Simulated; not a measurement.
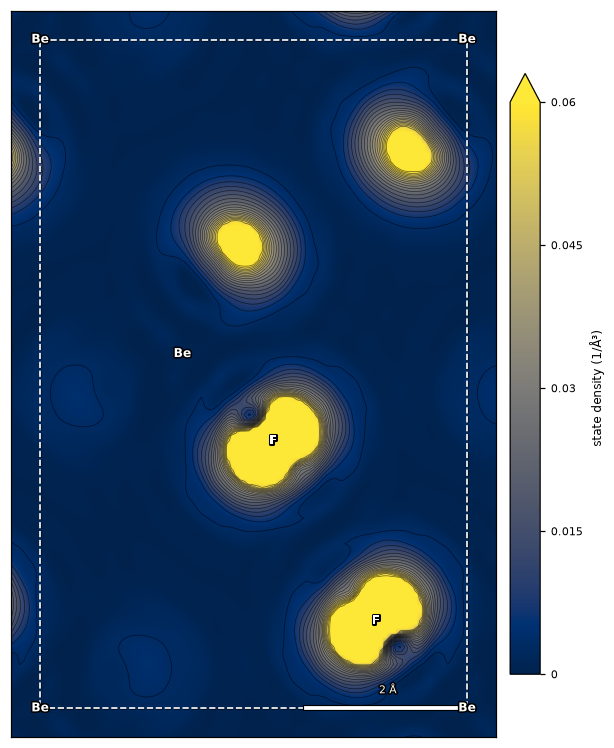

Figure. BeF2. Density of the Kohn–Sham states from −0.6 to 0.0 eV about the valence-band maximum (the top of the valence band), scaled to one electron a cell: a map on the (110) plane of the conventional cell.

Space group P3_121; not relaxed (largest force 0.4 eV/Å); the calculation finds a residual pressure of about 7 GPa at this fixed cell.

Method: DFT PBE, scalar-relativistic, plane waves, PAW.

In a PAW calculation such maps are meaningful between the atoms, not at the nuclei.

> Describe these states.

Löwdin projections on the PAW files' atomic orbitals give F 2p (over 95 %).
- In space (atomic cells sized by Bader volumes) the density divides as F over 95 % and Be little.
- Little of the density lies between the atoms' surroundings.

Time and hardware: of two timed runs behind this (inputs of 9 atoms), the shorter took 12 s of wall time and the longer 66 s, on 2 threads of Arm Neoverse N1. The hosts were shared with other jobs. The program was a development build.
